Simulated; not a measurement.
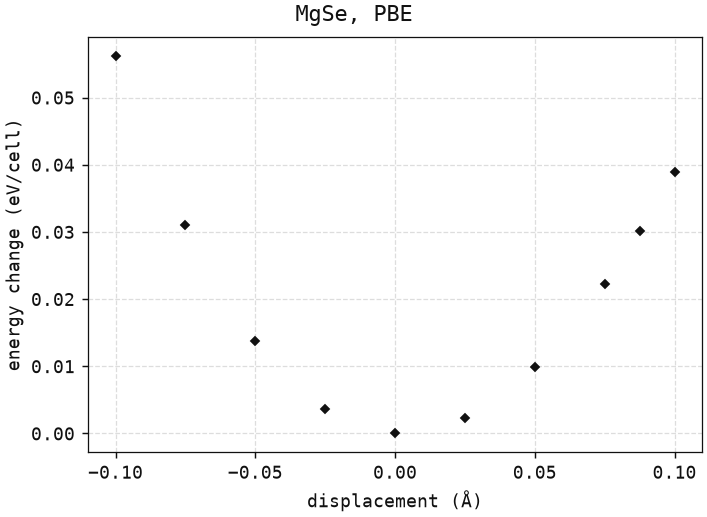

Plotted: energy change against displacement for MgSe, space group P6_3mc (No. 186).

Structure:
```yaml
crystal:
  lattice:
    - [4.22147, 0.00000, 0.00000]
    - [-2.11073, 3.65590, 0.00000]
    - [0.00000, 0.00000, 6.81672]
  atoms:
    - { symbol: Mg, position: [0.66667, 0.33333, 0.49831] }
    - { symbol: Mg, position: [0.33333, 0.66667, 0.99831] }
    - { symbol: Se, position: [0.66667, 0.33333, 0.87669] }
    - { symbol: Se, position: [0.33333, 0.66667, 0.37669] }
```

Calculation: all atoms of one element of a crystal moved along a line, all else fixed, by plane-wave density functional theory with PAW datasets, free energies less that of the undisturbed cell; scalar-relativistic. Level: PBE, no spin polarisation.

wave cutoff 420 eV; k mesh 6×6×4; occupations Gaussian; smearing width 0.05 eV; k shift (0, 0, 0) (mesh steps); start as given; moved element Se; direction (0, 0, 1) (Cartesian unit vector).

**Does the undistorted structure sit at the bottom of the curve?**

Yes: the energy rises on both sides of the starting structure, which is therefore a minimum along this path.

**What does the calculation give for the harmonic force constant k (E = k x²/2 near the start)?**

9.43 eV/Å².

Keep in mind: reference crystal is not relaxed.

Time and hardware: 10 of the runs behind this (PBE single point; inputs of 4 atoms) took 2.5 to 2.6 s of wall time each (median 2.6 s), on one thread (processor not recorded). The program was a development build.
